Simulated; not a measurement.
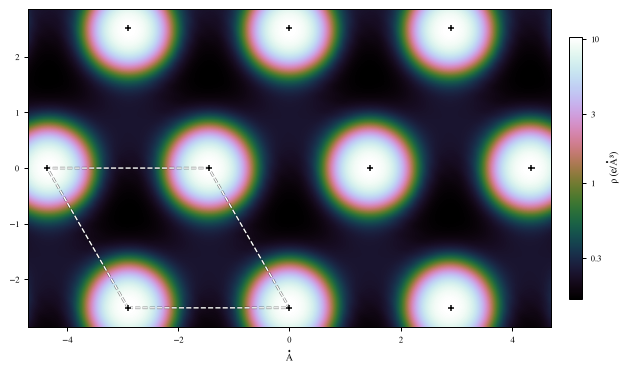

The valence charge density (pseudo) on a plane through atoms (crosses mark nuclei in the plane).

Level of theory: DFT, PBEsol, PAW with the program's default frozen-core files, scalar-relativistic; relaxation of cell and atoms.

Candidates:
A. Ir, a = 3.82 Å, b = 3.82 Å, c = 3.82 Å, α = 90.00°, β = 90.00°, γ = 90.00°. Space group Fm-3m; computed pressure about 4 GPa in this cell; computed without spin polarisation.
B. Ti, a = 2.90 Å, b = 2.90 Å, c = 4.59 Å, α = 90.00°, β = 90.00°, γ = 120.00°. Space group P6₃/mmc; computed without spin polarisation.
C. CdS, a = 5.23 Å, b = 5.23 Å, c = 5.23 Å, α = 90.00°, β = 90.00°, γ = 90.00°. Space group Fm-3m; a cell that goes back to a database of computed crystals (as listed there, or changed since), not necessarily the ambient phase; computed pressure about 10 GPa in this cell.

> Which candidate gave the map?

Candidate B: Ti on the (001) plane of the conventional cell, which holds Ti. Ti–Ti (2.90 Å): ρ is about 0.2 e/Å³ halfway.

Cost: 3 timed runs behind this (PBEsol relaxation) needed 15 to 24 s of wall time each, on one thread of Arm Neoverse V2 or Intel Xeon 6975P-C (Granite Rapids). The hosts were shared, and the program was a development build.
